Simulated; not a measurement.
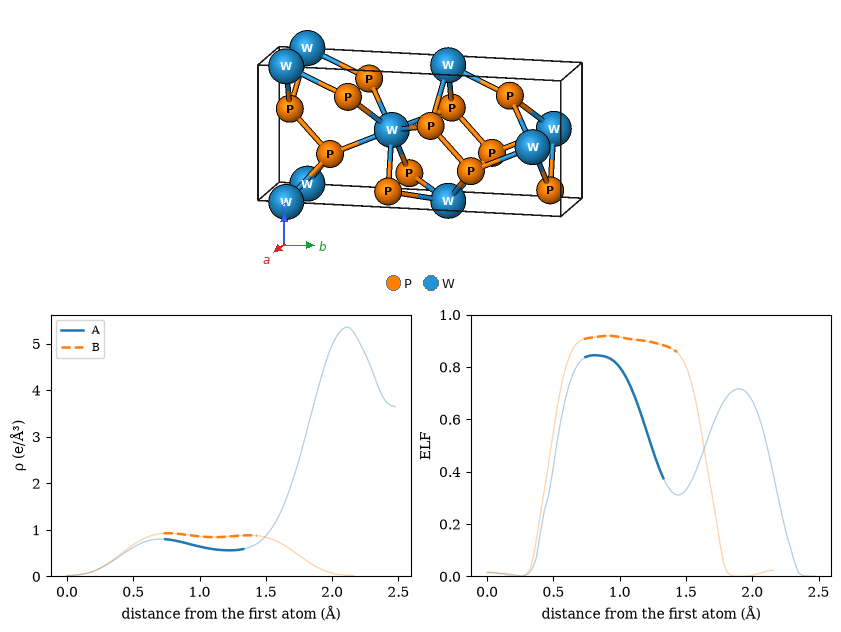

The picture shows: P$_{2}$W. Valence electron density and ELF along straight lines between neighbouring atoms. Thin, pale parts lie inside the atomic spheres. The structure is drawn too.

Space group Cmc2₁.

Method: DFT PBEsol, scalar-relativistic, plane waves, PAW.

The density is the valence pseudo-density of a PAW calculation; it isn't the true density close to the nuclei.

Input file:

```
crystal:
  lattice:
    - [1.58245, -5.57995, 0.0]
    - [1.58245, 5.57995, 0.0]
    - [0.0, 0.0, 4.9732]
  atoms:
    - { symbol: P, position: [0.5701, 0.4299, 0.1167] }
    - { symbol: P, position: [0.4299, 0.5701, 0.6167] }
    - { symbol: P, position: [0.702, 0.298, 0.8003] }
    - { symbol: P, position: [0.298, 0.702, 0.3003] }
    - { symbol: W, position: [0.90686, 0.09314, 0.0] }
    - { symbol: W, position: [0.09314, 0.90686, 0.5] }
basis:
  ecutwfc: 420
kpoints:
  mp_grid: { grid: [12, 12, 8] }
hamiltonian:
  xc: pbesol
scf:
  occupations: { method: gaussian, width: 0.1 }
output:
  forces: true
  stress: true
  eigenvalues: true
  write_density: true
  write_potential: true
  elf: true
  volumetric_format: npy
relax:
  adjacent_minimum: "off"
  f_tol: 0.005
  max_steps: 80
  cell: { stress_tol: 0.05 }
```

Launched as:

```sh
dft run input.yaml --threads 4 --pin off --max-ram 10240MiB --backend cpu --events-out ev --progress --plain --runs-dir out
```

Below, planes, directions and counts refer to the conventional cell (a = 3.15 Å, b = 11.13 Å, c = 4.95 Å, α = 90.00°, β = 90.00°, γ = 90.00°).

The fields are those of the run's last geometry, not of the input's.

Q: Which curve belongs to which contact (P–P and P–W)? The first atom named is at distance zero.

A: Curve A: P–W (2.47 Å): ρ at the midpoint is about 0.56 e/Å³; the ELF peaks at about 0.85 in the valence shell of P, 0.8 Å from its nucleus, and is about 0.50 at the midpoint. Curve B: P–P (2.16 Å): the density is about 0.85 e/Å³ at the midpoint; the ELF peaks at about 0.90 between the atoms.
